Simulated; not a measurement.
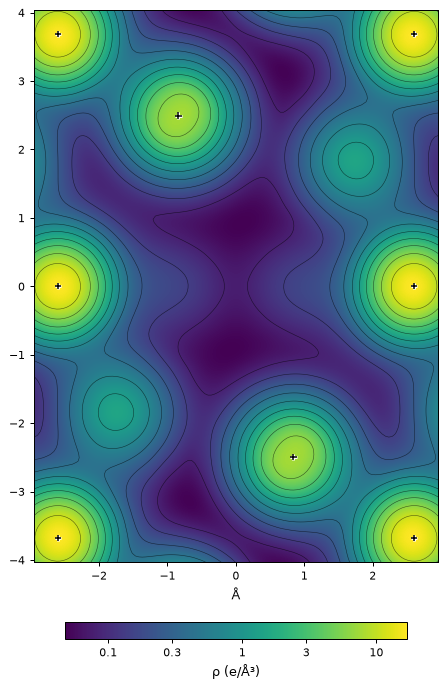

The valence electron density on a plane through atoms (crosses mark nuclei in the plane).

These are results of Kohn-Sham DFT of a periodic cell, RPBE, built-in PAW, not measurements.

Candidates:
A. ScAs, a = 5.46 Å, b = 5.46 Å, c = 5.46 Å, α = 90.00°, β = 90.00°, γ = 90.00°. Space group Fm-3m; computed pressure about 3 GPa in this cell.
B. SnO$_{2}$, a = 5.21 Å, b = 5.21 Å, c = 5.21 Å, α = 90.00°, β = 90.00°, γ = 90.00°. Space group Pa-3; a structure from a database of computed crystals, not necessarily the ambient phase.

Which candidate gave the map?

Answer. Candidate B: SnO$_{2}$ on the (101) plane of the conventional cell, which holds Sn and O. Sn–O (2.13 Å): the density is about 0.58 e/Å³ at the midpoint.

Of two timed runs behind this, the shorter took 1.6 s of wall time and the longer 11 s, on 2 to 4 threads of Arm Neoverse V2 or Intel Xeon Platinum 8259CL (Skylake/Cascade Lake). Shared hosts; development build.
